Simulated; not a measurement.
Input file:

```
crystal:
  lattice:
    - [2.2525708463, 1.3005223845, 4.6400024791]
    - [-2.2525708463, 1.3005223845, 4.6400024791]
    - [0.0, -2.601044769, 4.6400024791]
  atoms:
    - { symbol: Al, position: [0.5, 0.5, 0.5] }
    - { symbol: Al, position: [0.0, 0.0, 0.0] }
    - { symbol: B, position: [0.7261405449, 0.7231446369, 0.8007148182] }
    - { symbol: B, position: [0.2738594551, 0.2768553631, 0.1992851818] }
    - { symbol: O, position: [0.4203974266, 0.0325216033, 0.8098584366] }
    - { symbol: O, position: [0.721838809, 0.4112172886, 0.1109325747] }
    - { symbol: O, position: [0.0296177947, 0.7183027543, 0.495313312] }
    - { symbol: O, position: [0.5796025734, 0.9674783967, 0.1901415634] }
    - { symbol: O, position: [0.278161191, 0.5887827114, 0.8890674253] }
    - { symbol: O, position: [0.9703822053, 0.2816972457, 0.504686688] }
basis:
  ecutwfc: 420
kpoints:
  mp_grid: { grid: [6, 6, 6] }
hamiltonian:
  xc: pbe
scf:
  occupations: { method: gaussian, width: 0.05 }
output:
  forces: true
  stress: true
  eigenvalues: true
  write_density: true
  write_potential: true
  elf: true
  volumetric_format: npy
```

Launched as:

```sh
dft run input.yaml --threads 2 --pin off --max-ram 5120MiB --backend cpu --events-out ev --progress --plain --runs-dir out
```

Below, planes, directions and counts refer to the conventional cell (a = 4.51 Å, b = 4.51 Å, c = 5.32 Å, α = 64.95°, β = 64.95°, γ = 60.00°).

Space group P-1; not relaxed (largest force 1.3 eV/Å); computed pressure about 3 GPa in this cell.

Computed with DFT PBE, scalar-relativistic, plane waves, PAW.

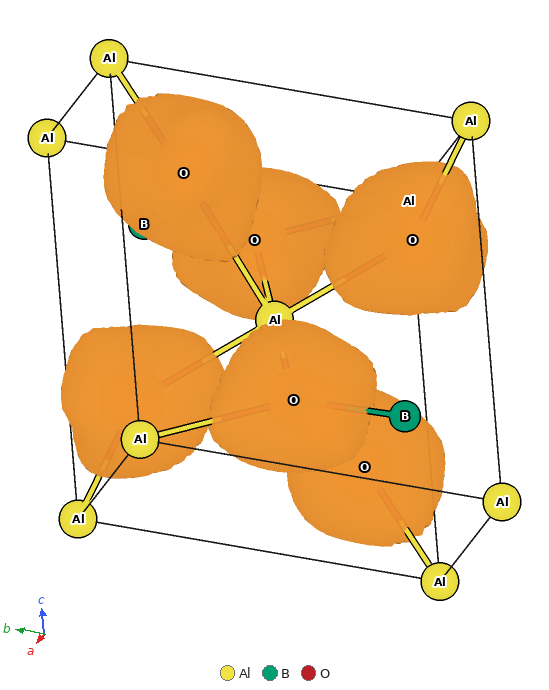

AlBO3. Isosurface of the electron localisation function at 0.7 (orange), seen at an oblique angle. Only the valence region is drawn (cores and ρ < 0.01 e/Å³ removed). Sticks mark near contacts.

Where are the electrons localised?

Answer. At this value the surface marks out six regions on O in which the atom's valence shell and bonds are merged, counted in one cell of 10 atoms. Regions shared between cells count once. Profiles from the grid: B–O (1.37 Å): the ELF peaks at about 0.85 between the atoms (a shared but strongly polarised pair). Al–O (1.82 Å): the ELF peaks at about 0.90 in the valence shell of O, 0.7 Å from its nucleus, and is about 0.85 at the midpoint.

Does the calculation give a band gap?

Answer. It is gapped, with a Kohn–Sham gap of 5.4 eV on the k-point mesh, an upper bound to the gap of this method.

The PBE single point behind this (10 atoms in its input) took 13 s on 2 threads of Arm Neoverse V1, with a peak memory of 0.5 GiB. The host was shared with other jobs. The program was a development build.
